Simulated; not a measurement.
# CsClO3 (R3m): notebook

Runs on CsClO3. Level: PBE. Tasks: relaxation of cell and atoms, single point.

Program: an electronic-structure code. These are calculated values, not measurements. Logs are shortened: lines on timing, memory, paths and dates and some standing lists are left out, and cuts for length are marked.

## Step 1: Starting point

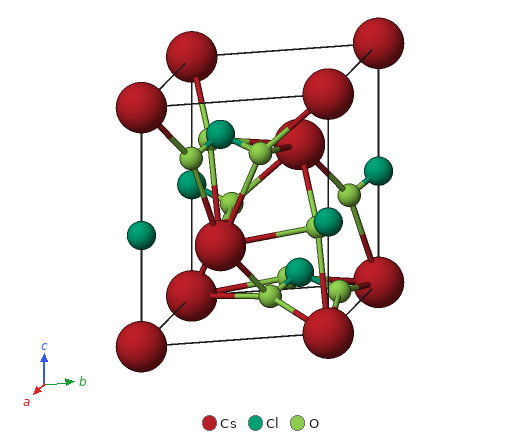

The structure, seen slightly off an axis (caesium red, chlorine teal, oxygen green).

## Step 2: Relaxation of cell and atoms, PBE, target pressure 20 GPa, at which the enthalpy is minimised

The input, input.yaml:

```yaml
crystal:
  lattice:
    - [3.212, 1.8544490646, 2.7513333333]
    - [-3.212, 1.8544490646, 2.7513333333]
    - [0.0, -3.7088981293, 2.7513333333]
  atoms:
    - { symbol: Cs, position: [0.0, 0.0, 0.0] }
    - { symbol: Cl, position: [0.4652, 0.4652, 0.4652] }
    - { symbol: O, position: [0.1505, 0.5216, 0.5216] }
    - { symbol: O, position: [0.5216, 0.5216, 0.1505] }
    - { symbol: O, position: [0.5216, 0.1505, 0.5216] }
hamiltonian:
  xc: pbe
  pseudopotentials: { kind: paw }
kpoints:
  mp_grid: { grid: [5, 5, 5] }
scf:
  occupations: { method: fermi_dirac, width: 0.05 }
output:
  forces: true
  stress: true
  eigenvalues: true
relax:
  f_tol: 0.01
  max_steps: 40
  cell: { stress_tol: 0.05, p_target: 20.0 }
```

Potentials or basis: built-in PAW.

Command:

```sh
> dft run input.yaml --threads 2 --pin off --max-ram 5632MiB --backend cpu --events-out ev --progress --plain --runs-dir out
```

What it wrote:

```text
Warning: RAYON_NUM_THREADS=2 ignored (pool sized by the plan → 2); use --threads N
Engine: dft, aarch64-unknown-linux-gnu
Pseudopotentials: kind: paw
Pseudopotential: Cs, paw, valence charge 9, recommended cutoff 420 eV (normal), Cs.paw
Pseudopotential: Cl, paw, valence charge 7, recommended cutoff 420 eV (normal), Cl.paw
Pseudopotential: O, paw, valence charge 6, recommended cutoff 420 eV (normal), O.paw
Functional definition: PBE
  parameter kappa = 0.804
  parameter beta = 0.06672455060314922
  exchange = pbe_x(kappa = kappa, mu = beta*pi^2/3)
  correlation = pbe_c(beta = beta)
Crystal: 5 atoms, lattice volume = 98.330 Å³
Basis set: ecut = 420 eV, 1947 PW (Γ), exchange–correlation on 64×64×64 points (8 copies of the dense FFT grid, shifted against one another)
Bands: 22, of which v1, the nominal top of the filled ones, is band 17 counted from 1 (16 counted from 0)
Symmetry: 6 space group operations
Space group: R3m (ITA 160), of the structure as read, at distance tolerance 4.6e-5 Å
k-points: 19 of 125 (time reversal used)
Non-local potential: Cs, projectors of the file, l = 0: 3, l = 1: 2, l = 2: 2, l = 3: 2
Non-local potential: Cl, projectors of the file, l = 0: 2, l = 1: 2, l = 2: 2
Non-local potential: O, projectors of the file, l = 0: 2, l = 1: 2, l = 2: 1
PAW form: soft (Blöchl's): semilocal exchange-correlation on the pseudo side does not see the compensation charge
PAW one-centre angular grid: Cs, 194 points (default); XC on 64 Gauss nodes
PAW one-centre angular grid: Cl, 110 points (default); XC on 64 Gauss nodes
PAW one-centre angular grid: O, 110 points (default); XC on 64 Gauss nodes
Initial density: superposition of atomic densities (neutral atoms: chi_scale 0, normalization atom), corrected by the library's trained network
Initial wavefunctions: pseudopotential atomic-orbital guess
Functional: x = pbe(κ = 0.804, μ = 0.2195149727645171), c = pbe(β = 0.06672455060314922)
SCF iter   1: F=—  HF=-8448.726339 eV  |F-HF|=—  |Δ(HF+E_count)|=         —  Δρ=2.39e-3  dr2=3.79e-3  ethr=1.77e-3  ⟨swp⟩=6.2  Hψ=2321  notcnv=0
preconditioner: auto → Resta (q_TF=auto, 2.286 Å⁻¹)  ε∞=3.2  [insulator: Δε(μ)=5.597 eV  Ē_g=14.238 eV  σ=0.050 eV  W_gap=1.00  n_scr=20 (ndim 8)  ℏωp=21.2 eV  f_vac=0.068  D(μ)=0.00/eV (n_scr^D=0)  ε∞_Penn≈3.2]
[... 148 lines left out ...]
SCF iter   6: F=-8447.349124 eV  HF=-8447.349124 eV  |F-HF|=1.82e-12  |Δ(HF+E_count)|=  3.64e-12  Δρ=7.98e-9  dr2=4.11e-14  ethr=1.00e-12  ⟨swp⟩=1.0  Hψ=418  notcnv=0
iter 7 did not close the SCF: its close was put off for the readings that it lacked (scf_convergence_deferred on its scf_iter line)
SCF iter   7: F=-8447.349124 eV  HF=-8447.349124 eV  |F-HF|=5.46e-12  |Δ(HF+E_count)|=  3.64e-12  Δρ=2.22e-9  dr2=3.19e-15  ethr=1.00e-12  ⟨swp⟩=1.0  Hψ=418  notcnv=0
SCF iter   8: F=-8447.349124 eV  HF=-8447.349124 eV  |F-HF|=7.28e-12  |Δ(HF+E_count)|=    0.00e0  Δρ=5.27e-10  dr2=1.71e-16  ethr=1.00e-12  ⟨swp⟩=2.0  Hψ=957  notcnv=0
SCF 12 converged in 8 iterations: F = -8447.349124 eV  dr2 = 1.71e-16
relax step  12: F+E_penalty+E_count = -8447.34912416 eV  Δ(F+E_penalty+E_count) = +8.280e-4 eV  max|allowed force component| = 6.559e-3 eV/Å  Δτ_max = 0.0000 Å  P = +19.984 GPa  Ω = 69.039 Å³  stress off target by 2.37e-2 GPa  SCF on the basis re-selected at this cell (its energy is not comparable with the rows above)  (8 SCF iters)
basis re-selected at this cell: Δ(F+E_penalty+E_count) = +8.280e-4 eV, ΔP = -0.020 GPa vs the last step (what re-selecting the basis moved, of the pressure what is left beyond the Pulay correction that the steps carried, after the strain that the cell walked since its last selection, with what the two solves' SCF thresholds leave and, on support functions, any second-order correction that the steps lacked; it is no measure of the basis error at this ecutwfc). This SCF's stress stands 2.37e-2 GPa from its target on what of the cell is left free (relax.cell.stress_tol is 5.00e-2 GPa) and its largest allowed force component is 6.56e-3 eV/Å (relax.f_tol is 1.00e-2 eV/Å): within both
SCF converged after 8 iterations
Free energy (F): -8447.349124 eV
Harris-Foulkes:  -8447.349124 eV  (|F-HF|=7.28e-12)
Internal energy: -8447.349124 eV  (E = F + TS)
E sigma→0 (E₀):  -8447.349124 eV
Fermi energy:    9.433775 eV
--- Per-component energies (eV) ---
  E_band       = -40.431985
  E_kinetic    = 847.444255
  E_local      = -1554.738137  (includes V_loc(G=0)·N_el)
  E_nonlocal   = 204.890311
  E_hartree    = 562.634617
  E_xc         = -507.210722
  E_vxc        = -537.163474  (∫ρ·V_xc dr)
  E_paw        = -6200.889116  (= ΣΔE_a)
  E_vpaw       = -126.141540  (= ΣTr[D̂ρ^β])
  E_aug_tail   = 0.007366  (compensation charges beyond the density's cutoff)
  E_ewald      = -1799.487698
  E_smearing   = -0.000000  (= −TS)
  E_closure    = 0.000000  (closes the sum)
  Σ components = -8447.349124   (vs F -8447.349124, Δ=0.00e0)
--- Forces (eV/Å), atoms counted from 1 ---
  atom   1  Cs     0.00000000     0.00000000    -0.00521871
  atom   2  Cl    -0.00000000     0.00000000    -0.00655784
  atom   3  O     -0.00258999    -0.00149533     0.00392666
  atom   4  O      0.00000000     0.00299066     0.00392666
  atom   5  O      0.00258999    -0.00149533     0.00392666
  max |Σ_I F_I| component: 3.42e-6 eV/Å
--- Stress (GPa, compression-positive) ---
       19.987771      -0.000000      -0.000000
        0.000000      19.987771       0.000000
       -0.000000       0.000000      19.976262
  P = ⅓ Tr σ = 19.9839 GPa (199.839 kbar)
--- Band table (eV; the first three rows and the last of 19) ---
  k-point 0: bands = ["-17.7462", "-12.2264", "-12.2264", "-11.1492", "-3.4094", "-1.1125", "-0.7747", "-0.7747", "1.8433", "1.8433", "2.5558", "4.5378", "4.5378", "5.8918", "5.9389", "5.9389", "6.3412", "14.0621", "14.1697", "14.1697", "14.5378", "14.5378"]
  k-point 1: bands = ["-17.7052", "-12.3746", "-12.2206", "-11.0649", "-3.6574", "-1.3173", "-0.7300", "-0.0843", "1.8398", "1.8437", "2.4995", "4.4875", "4.5926", "5.4949", "5.6209", "5.9808", "6.4926", "13.7216", "14.2232", "14.2802", "14.7361", "15.0653"]
  k-point 2: bands = ["-17.6362", "-12.5951", "-12.2112", "-10.9449", "-4.0043", "-1.2971", "-0.6548", "0.4998", "1.8208", "2.0521", "2.4816", "4.2964", "4.5761", "5.1081", "5.3642", "5.9654", "6.4547", "12.7705", "14.2922", "14.4107", "15.1578", "16.2185"]
  k-point 18: bands = ["-17.4605", "-12.5041", "-12.4897", "-10.9822", "-4.9509", "-0.6332", "0.0117", "0.1138", "1.2055", "1.2686", "2.5640", "4.7160", "4.8512", "5.8217", "5.8648", "6.5289", "7.0951", "11.7968", "11.8388", "13.3325", "16.9710", "17.3589"]
--- Relaxed structure (10 steps of the walk, 9 accepted, 2 SCFs on fresh bases) ---
  F+E_penalty+E_count = -8447.34912416 eV   max|allowed force component| = 6.559e-3 eV/Å   (the final SCF, on the basis selected at the relaxed cell)
  cell:  # Å, volume = 69.0385 Å³
    - [2.9022489839498262, 1.675614232124417, 2.3660920931089184]
    - [-2.9022489839498262, 1.675614232124417, 2.3660920931089184]
    - [-4.49959040556174e-33, -3.351228464291833, 2.3660920930784672]
  atoms:
    - { symbol: Cs, position: [0.009980275271438863, 0.009980275271438863, 0.009980275271438861] }
    - { symbol: Cl, position: [0.4743215057280353, 0.4743215057280353, 0.47432150572803533] }
    - { symbol: O, position: [0.11721715535493932, 0.5286905318227931, 0.5286905318227932] }
    - { symbol: O, position: [0.528690531822793, 0.528690531822793, 0.1172171553549392] }
    - { symbol: O, position: [0.5286905318227931, 0.11721715535493932, 0.5286905318227932] }
```

Wall time 34 s (2 threads of Arm Neoverse V1, shared host); peak memory 0.41 GiB.

What came out:

```
Free energy                                            : -8447.3491 eV
Relaxed volume                                         : 13.81 Å³/atom
Relaxed cell                                           : a = 4.102 Å, b = 4.102 Å, c = 4.102 Å, α = 90.06°, β = 90.06°, γ = 90.06°
Space group after relaxing (to 0.05 Å)                 : R3m (No. 160)
Energy change on relaxing (the enthalpy is what falls) : +276.5 meV/atom
Ionic steps                                            : 11
Pressure after relaxing                                : 20.0 GPa
Largest force after relaxing                           : 0.007 eV/Å
Band gap on the k mesh                                 : 4.70 eV, direct
```

Forces on the atoms (eV/Å):
```
Cs   0.000  0.000 -0.005
Cl   0.000  0.000 -0.007
O   -0.003 -0.001  0.004
O    0.000  0.003  0.004
O    0.003 -0.001  0.004
```

The path:
```tsv
step	energy change (eV)	largest force (eV/Å)	volume (Å³)
1	0.0000	1.3849	98.33
2	0.2321	1.0693	85.53
3	0.8195	0.9150	74.81
4	1.5462	1.0532	67.80
5	1.3183	0.2927	69.45
6	1.3133	0.0849	69.47
7	1.3252	0.0144	69.37
8	1.3274	0.0060	69.35
9	1.3449	0.0044	69.35
10	1.3819	0.0065	69.04
11	1.3827	0.0066	69.04
```

Final structure:
```xyz
5
Lattice="2.9022 1.6756 2.3661 -2.9022 1.6756 2.3661 0.0000 -3.3512 2.3661" Properties=species:S:1:pos:R:3 pbc="T T T"
Cs    0.0000    0.0000    0.0708
Cl    0.0000    0.0000    3.3669
O    -1.1942   -0.6895    2.7792
O     0.0000    1.3789    2.7792
O     1.1942   -0.6895    2.7792
```

Caveat: the volume moved by over 15 % within the run, which can make the end points rough; odd divisions of the mesh miss points on the zone boundary, where band edges often lie, so the gap on the mesh can be too wide; the plane-wave basis is chosen anew once the cell has moved, so the energies of steps on either side of that aren't comparable; the pressure holds a Pulay correction of +0.5 GPa for the finite cutoff; spin-orbit coupling is left out, which moves the levels of the heavy elements. A k mesh can miss the band edges.

## Step 3: Relaxation of cell and atoms, PBE, target pressure 30 GPa, at which the enthalpy is minimised

input.yaml: that of step 2 with these lines changed.

```diff
@@ -25,2 +25,2 @@
   max_steps: 40
-  cell: { stress_tol: 0.05, p_target: 20.0 }
+  cell: { stress_tol: 0.05, p_target: 30.0 }
```

Potentials or basis: built-in PAW.

Command:

```sh
> dft run input.yaml --threads 2 --pin off --max-ram 5632MiB --backend cpu --events-out ev --progress --plain --runs-dir out
```

Wall time 36 s (2 threads of Arm Neoverse V1, shared host); peak memory 0.41 GiB.

Results (log left out):

```yaml
Free_energy: -8446.5156 eV
Relaxed_volume: 12.72 Å³/atom
Relaxed_cell: a = 3.992 Å, b = 3.992 Å, c = 3.992 Å, α = 90.21°, β = 90.21°, γ = 90.21°
Space_group_after_relaxing_to_0.05_Å: R3m (No. 160)
Energy_change_on_relaxing_the_enthalpy_is_what_falls: +443.3 meV/atom
Ionic_steps: 12
Pressure_after_relaxing: 30.0 GPa
Band_gap_on_the_k_mesh: 4.46 eV, direct
```

The path:
```tsv
step	energy change (eV)	largest force (eV/Å)	volume (Å³)
1	0.0000	1.3849	98.33
2	0.2406	1.1058	85.47
3	0.8737	1.0303	74.35
4	1.8904	1.0811	65.62
5	2.2904	1.0955	63.26
6	2.1692	0.1536	63.78
7	2.1467	0.1347	63.90
8	2.1575	0.0054	63.84
9	2.1758	0.0060	63.84
10	2.2210	0.0096	63.59
11	2.2155	0.0013	63.62
12	2.2163	0.0016	63.62
```

Final structure:
```
Cs Cl O
1.0
     2.82802    1.63276    2.29636
    -2.82802    1.63276    2.29636
     0.00000   -3.26551    2.29636
Cs Cl O
1 1 3
Direct
  0.01218 0.01218 0.01218
  0.47612 0.47612 0.47612
  0.11017 0.53021 0.53021
  0.53021 0.53021 0.11017
  0.53021 0.11017 0.53021
```

Levels at points of the mesh, in eV from the valence-band top:
| k point | band 15 | band 16 | band 17 | band 18 | band 19 | band 20 |
| --- | --- | --- | --- | --- | --- | --- |
| (0.00, 0.00, 0.00) | -1.10 | -1.10 | -0.86 | 6.94 | 7.02 | 7.02 |

Caveat: the volume moved by over 15 % within the run, which can make the end points rough; odd divisions of the mesh miss points on the zone boundary, where band edges often lie, so the gap on the mesh can be too wide; the plane-wave basis is chosen anew once the cell has moved, so the energies of steps on either side of that aren't comparable; the pressure holds a Pulay correction of +0.5 GPa for the finite cutoff; spin-orbit coupling is left out, which moves the levels of the heavy elements. A k mesh can miss the band edges.

## Step 4: Single point, PBE

input.yaml: that of step 3 with these lines changed.

```diff
@@ -22,5 +22 @@
   eigenvalues: true
-relax:
-  f_tol: 0.01
-  max_steps: 40
-  cell: { stress_tol: 0.05, p_target: 30.0 }
```

Command:

```sh
> dft run input.yaml --threads 2 --pin off --max-ram 5632MiB --backend cpu --events-out ev --progress --plain --runs-dir out
```

Wall time 2.7 s (2 threads of Arm Neoverse V1, shared host); peak memory 0.33 GiB.

It converged, with:

```yaml
Free_energy: -8448.7318 eV
Pressure: 4.1 GPa
Largest_force: 1.385 eV/Å
Band_gap_on_the_k_mesh: 5.59 eV, direct
```

Forces in eV/Å, atoms in the order of the input:
```
Cs   0.000  0.000 -0.018
Cl   0.000  0.000  1.385
O   -0.894 -0.516 -0.456
O    0.000  1.032 -0.456
O    0.894 -0.516 -0.456
```

Stress tensor (GPa, compression positive):
```
4.77 0.00 0.00
0.00 4.77 0.00
0.00 0.00 2.72
```

Levels at points of the mesh, in eV from the valence-band top:
```
           k point  band 13  band 14  band 15  band 16  band 17  band 18  band 19  band 20  band 21  band 22
(0.00, 0.00, 0.00)    -2.45    -1.39    -1.39    -0.54    -0.40     6.18     6.81     6.81     7.28     7.28
```

Caveat: odd divisions of the mesh miss points on the zone boundary, where band edges often lie, so the gap on the mesh can be too wide; the pressure holds a Pulay correction of +0.4 GPa for the finite cutoff; spin-orbit coupling is left out, which moves the levels of the heavy elements; forces of over 1 eV/Å show positions far from the minimum, so gaps and moduli don't describe the material at rest. Expect the measured gap to be larger: semilocal functionals such as PBE lack the derivative discontinuity.

## Step 5: The runs side by side

```tsv
task	cell	target pressure (GPa)	gap on the mesh (eV)	pressure (GPa)	largest force (eV/Å)
relaxation of cell and atoms	relaxed to 20 GPa	20	4.70	20.0	0.01
relaxation of cell and atoms	relaxed to 30 GPa	30	4.46	30.0	-
single point	as given	-	5.59	4.1	1.38
```

Alike in all rows: level PBE; potentials or basis built-in PAW; no spin polarisation; k mesh 5 × 5 × 5; cutoff (eV) 420; smearing fermi-dirac 0.05 eV.

Caveats: odd divisions of the mesh miss points on the zone boundary, where band edges often lie, so the gap on the mesh can be too wide; spin-orbit coupling is left out, which moves the levels of the heavy elements; the volume moved by over 15 % within the run, which can make the end points rough (some runs); the plane-wave basis is chosen anew once the cell has moved, so the energies of steps on either side of that aren't comparable (some runs); forces of over 1 eV/Å show positions far from the minimum, so gaps and moduli don't describe the material at rest (some runs).

Total energies depend on the potentials used, so only differences within one code and one set of settings carry meaning.
